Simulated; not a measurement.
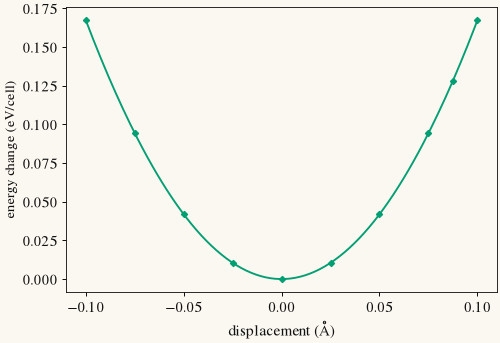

Plotted: energy change against displacement for WS₂, space group P-6m2 (No. 187).

Structure:
```yaml
crystal:
  lattice:
    - [3.18110, 0.00000, 0.00000]
    - [-1.59055, 2.75491, 0.00000]
    - [0.00000, 0.00000, 16.95074]
  atoms:
    - { symbol: W, position: [0.33333, 0.66667, 0.00000] }
    - { symbol: S, position: [0.66667, 0.33333, 0.90802] }
    - { symbol: S, position: [0.66667, 0.33333, 0.09198] }
```

Method: all atoms of one element of a crystal moved along a line, all else fixed, by plane-wave density functional theory with PAW datasets, free energies less that of the undisturbed cell; scalar-relativistic. Level: r2SCAN, no spin polarisation.

| setting | value |
| --- | --- |
| wave cutoff | 500 eV |
| k mesh | 12×12×2 |
| occupations | Gaussian |
| smearing width | 0.05 eV |
| k shift | (0, 0, 0) (mesh steps) |
| start | relaxed |
| moved element | S |
| direction | (0, 0, 1) (Cartesian unit vector) |

The points at displacement −0.075, −0.025, 0.05 and 0.1 follow from computed ones by symmetry.

Q: Is the given structure stable along this path?

A: Yes: the energy rises on both sides of the starting structure, which is therefore a minimum along this path.

Q: What does the calculation give for the harmonic force constant k (E = k x²/2 near the start)?

A: 33.6 eV/Å².

Time and hardware: 6 of the runs behind this (r2SCAN single point; inputs of 3 atoms) took 34 to 43 s of wall time each (median 35 s), on one thread of Intel Xeon at 2.5 GHz (Skylake/Cascade Lake). Launch command: `dft run input.yaml --threads 1 --pin off --max-ram 2560MiB --backend cpu --events-out ev --progress --plain --runs-dir out`. The hosts were shared, so the times are rough. The program was a development build.
